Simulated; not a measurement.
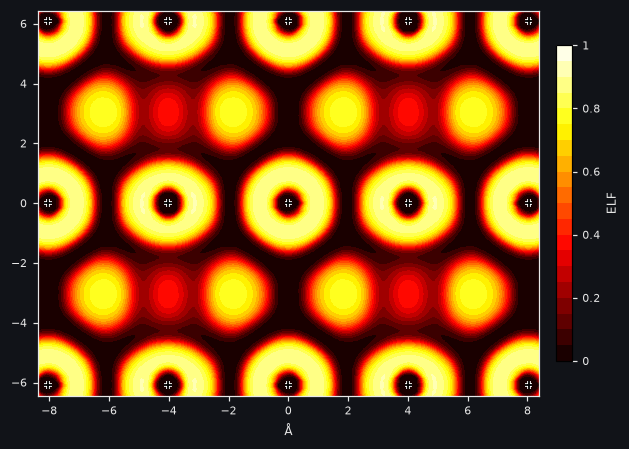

The ELF on a plane through atoms (crosses mark nuclei in the plane).

Computed with DFT PBE, scalar-relativistic, plane waves, PAW.

Candidates:
A. Te$_{2}$Pt (slab), a = 4.07 Å, b = 4.07 Å, c = 62.01 Å, α = 90.00°, β = 90.00°, γ = 120.00°. 
B. CsPb$_{2}$Br$_{5}$, a = 8.61 Å, b = 8.61 Å, c = 16.07 Å, α = 90.00°, β = 90.00°, γ = 90.00°. Space group I4/mcm; a cell that goes back to a database of computed crystals (as listed there, or changed since), not necessarily the ambient phase.

Question: Which candidate gave the map?

Answer: Candidate B: CsPb$_{2}$Br$_{5}$ on the (110) plane of the conventional cell, which holds Cs and Br. Cs–Br (4.02 Å): the ELF is about 0 at the midpoint; an ionic contact with no shared pair.

Time and hardware: of two timed runs behind this (PBE cell relaxation), the shorter took 34 s of wall time and the longer 6.1 min, on 8 threads of Intel Xeon 6975P-C (Granite Rapids) or Intel Xeon at 2.7 GHz. Shared hosts; development build.
